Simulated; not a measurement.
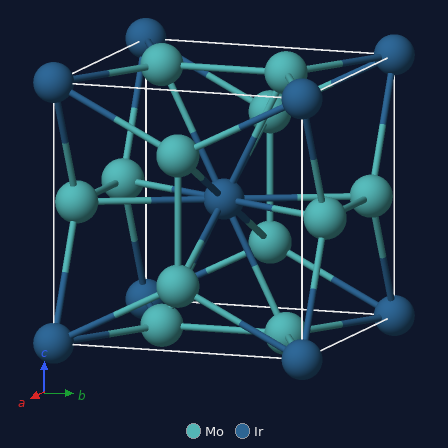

System: Mo₃Ir, space group Pm-3n (No. 223). The picture shows the conventional cell.

The given structure:
```cif
data_structure
_symmetry_space_group_name_H-M 'P 1'
_symmetry_Int_Tables_number 1
_cell_length_a 4.9931
_cell_length_b 4.9931
_cell_length_c 4.9931
_cell_angle_alpha 90.000
_cell_angle_beta 90.000
_cell_angle_gamma 90.000
_cell_volume 124.49
loop_
_atom_site_label
_atom_site_type_symbol
_atom_site_fract_x
_atom_site_fract_y
_atom_site_fract_z
_atom_site_occupancy
Mo1 Mo 0.50000 0.25000 0.00000 1
Mo2 Mo 0.50000 0.75000 0.00000 1
Mo3 Mo 0.25000 0.00000 0.50000 1
Mo4 Mo 0.75000 0.00000 0.50000 1
Mo5 Mo 0.00000 0.50000 0.25000 1
Mo6 Mo 0.00000 0.50000 0.75000 1
Ir1 Ir 0.50000 0.50000 0.50000 1
Ir2 Ir 0.00000 0.00000 0.00000 1
```

How it was computed, with an electronic-structure code: harmonic phonon frequencies at the zone centre with atoms at rest in the given cell, without the long-range term of polar modes, the three translations left out, imaginary frequencies are negative; plane waves with PAW datasets, Γ-centred k mesh. Level: PBE, no spin polarisation.

```csv
setting,value
wave cutoff,420 eV
k mesh,8×8×8
occupations,Fermi–Dirac
smearing width,0.15 eV
pressure,0 GPa
phonon method,linear response
```

Predict the zone-centre optical phonon frequencies (the three acoustic modes are left out).

No frequency is imaginary, so the structure is stable to these displacements (zone-boundary modes weren't tested here). The highest mode lies at 259.7 cm⁻¹. The optical modes lie at 85.5 (×3), 106.1 (×3), 123.0 (×3), 149.4 (×3), 173.6 (×3), 190.6 (×3), 236.4, 259.7 (×2) cm⁻¹.

```
frequency (cm⁻¹)
            85.5
            85.5
            85.5
           106.1
           106.1
           106.1
           123.0
           123.0
           123.0
           149.4
           149.4
           149.4
           173.6
           173.6
           173.6
           190.6
           190.6
           190.6
           236.4
           259.7
           259.7
```

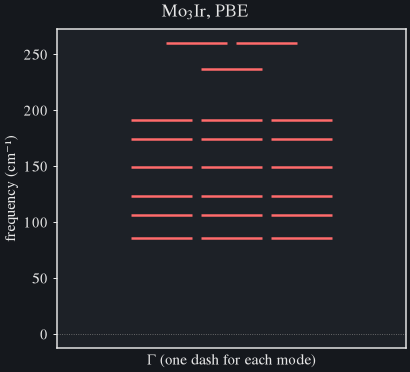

Limits of the calculation: bands taken in; metal sensitive to the k mesh.

Cost: the PBE phonon run behind this took 12 min of wall time on one thread of Intel Xeon Platinum 8488C (Sapphire Rapids), with a peak memory of 1.5 GiB. The command was `dft run input.yaml --threads 1 --pin off --max-ram 2560MiB --backend cpu --events-out ev --progress --plain --runs-dir out`. The host was shared, and the program was a development build.
